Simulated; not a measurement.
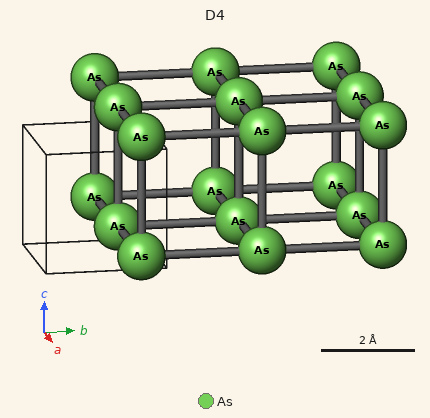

Solid As (set up in Pm-3m), relaxed (cell and atoms) with several dispersion corrections. The picture shows the result with D4. Style: ball-and-stick. Shown: the cell of the calculation, repeated 3 × 3 × 2 with one cell outlined, slightly off an axis.

Computed with an electronic-structure code: PBEsol, built-in PAW. Set-up: plane-wave cutoff 420 eV; k-point mesh 10 × 10 × 10; occupations fermi-dirac; smearing width 0.05 eV; no spin polarisation; cell and atoms relaxed; force threshold 0.01 eV/Å.

```
dispersion correction  volume (Å³/atom)  a (Å)
                   D4            18.952  2.666
               D3(BJ)            18.700  2.654
                 none            19.418  2.688
           D3(BJ)-ATM                 ?      ?
```

**One row is withheld. What does the calculation give there?**

With D3(BJ)-ATM the volume falls between D3(BJ) (18.700) and D4 (18.952). The calculation gives 18.796 Å³/atom (a = 2.659 Å). In order of volume: D3(BJ) < D3(BJ)-ATM < D4 < none; the spread is 3.8 %.

Whether another phase lies lower wasn't checked.

Time and hardware: 4 timed runs behind this needed 2.4 to 3.1 s of wall time each, on 2 threads of Arm Neoverse V1. Among them: PBEsol cell relaxation, 2.4 s; PBEsol+D3(BJ) cell relaxation, 2.7 s; PBEsol+D4 cell relaxation, 3 s. Each time covers all that its run computed. The hosts were shared with other jobs. The program was a development build.
